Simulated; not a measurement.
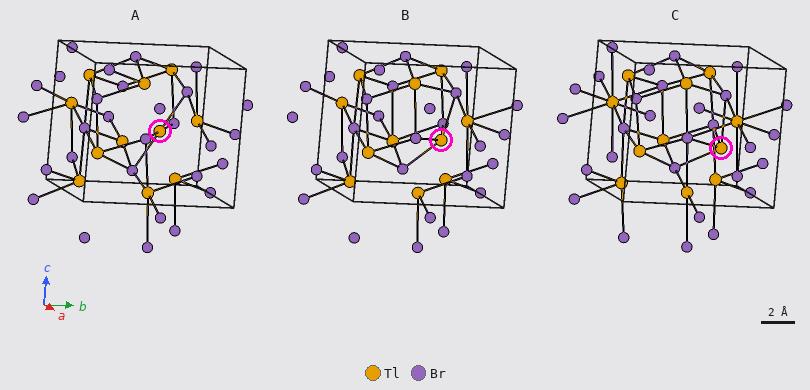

3 geometries from a converged minimum-energy path of a defect cell of composition Tl₁₁Br₁₂ (cell charge −1) with a Tl vacancy (23 atoms in the cell), shuffled. Style: ball-and-stick. Shown: the reduced simulation cell (origin moved), slightly off an axis. The moving atom is ringed, with any periodic copies. Lengths and directions refer to the drawn axes. Bonds to atoms that aren't drawn are left out.

The calculation used DFT PBE+D3(BJ), scalar-relativistic, plane waves, PAW. Run with plane-wave cutoff 420 eV; k-point mesh 4 × 4 × 4; Gaussian smearing 0.05 eV; 3 movable images; climbing image from the first iteration; force threshold 0.05 eV/Å; iteration limit 60.

Which frame is the top of the path?

Answer. A. In order along the path, whose images run from 0 to 4: C (image 0, 0.00 eV), B (image 1, +0.19 eV), A (image 2, +0.48 eV). It is a vacancy jump: a nearby atom moves into the empty site and leaves its own site empty. A Tl atom travels furthest, 3.42 Å from end to end, roughly along [−1 −3 2], on a straight line. At the highest image its nearest neighbour (Br) is 3.10 Å away, against 3.30 Å at the start, and the surrounding atoms stand up to 0.24 Å off the mean of their end positions.

Limits of the set-up: the cell is charged, on a uniform background, and energies carry no finite-size correction.

The PBE+D3(BJ) path search behind this (23 atoms in its input) needed 11 min of wall time on 4 threads of Intel Xeon 6975P-C (Granite Rapids), with a peak memory of 8.2 GiB. The command was `dft run input.yaml --threads 4 --pin off --max-ram 9216MiB --backend cpu --events-out ev --progress --plain --runs-dir out`. The host was shared, and the program was a development build.
